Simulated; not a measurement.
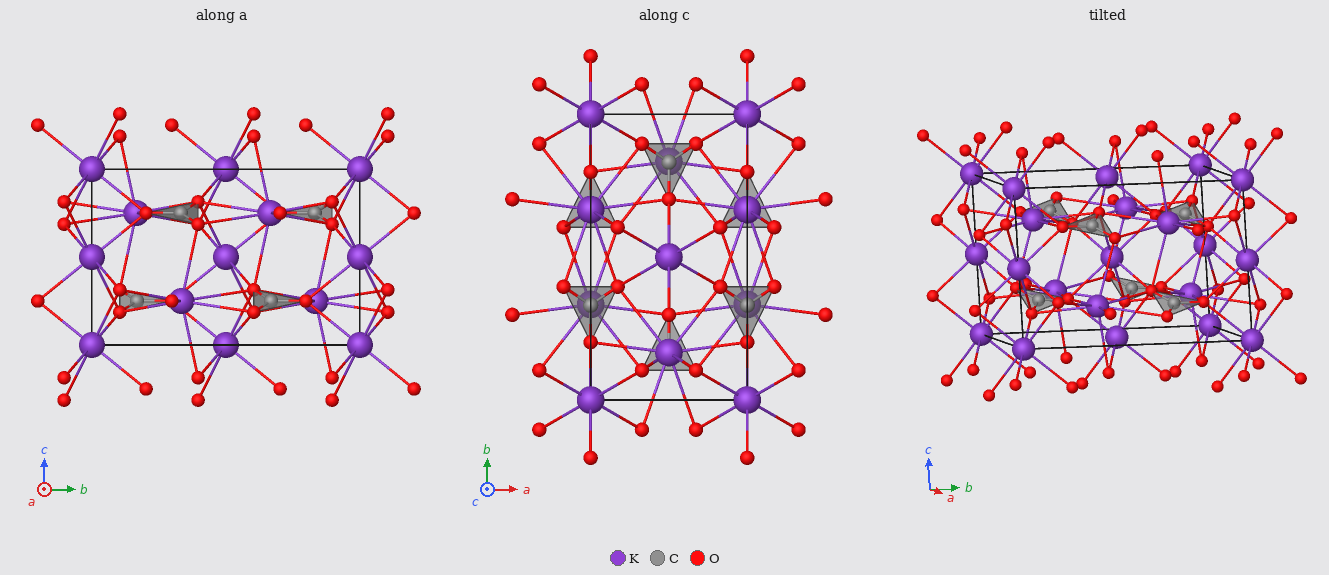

A polyhedral rendering, viewed along the a axis, along the c axis and slightly off an axis. One conventional unit cell is framed, with atoms on its boundary repeated. Some neighbours outside the box are added.

Lattice: a = 5.596 Å, b = 10.029 Å, c = 6.706 Å, α = 90.00°, β = 101.02°, γ = 90.00°.

Treated as bonds: C–O up to 1.65 Å, K–O up to 3.43 Å (cut-off distances).

The composition is K2CO3.

> Which Bravais lattice does it have?

Base-centred monoclinic.

> What is the coordination of C?

Three O in a trigonal planar arrangement at about 1.3 Å.

> In how many dimensions do the bonds extend?

With all bonds counted the structure is a three-dimensional framework. Leaving out the bonds to K, what remains is separate CO3 groups.

> What polyhedra appear, and what do they share?

The polyhedra are CO3 triangles; they share no atoms with one another.

It derives from a structure listed in the Materials Project. The atoms were relaxed in a fixed cell with DFT, PBE, plane-wave PAW, scalar-relativistic.

The run behind this (12 atoms in its input) needed 80 s (wall time) on one thread of Arm Neoverse N1. The command was `dft run input.yaml --threads 1 --pin off --max-ram 3072MiB --backend cpu --events-out ev --progress --plain --runs-dir out`. The host was shared with other jobs. The program was a development build.
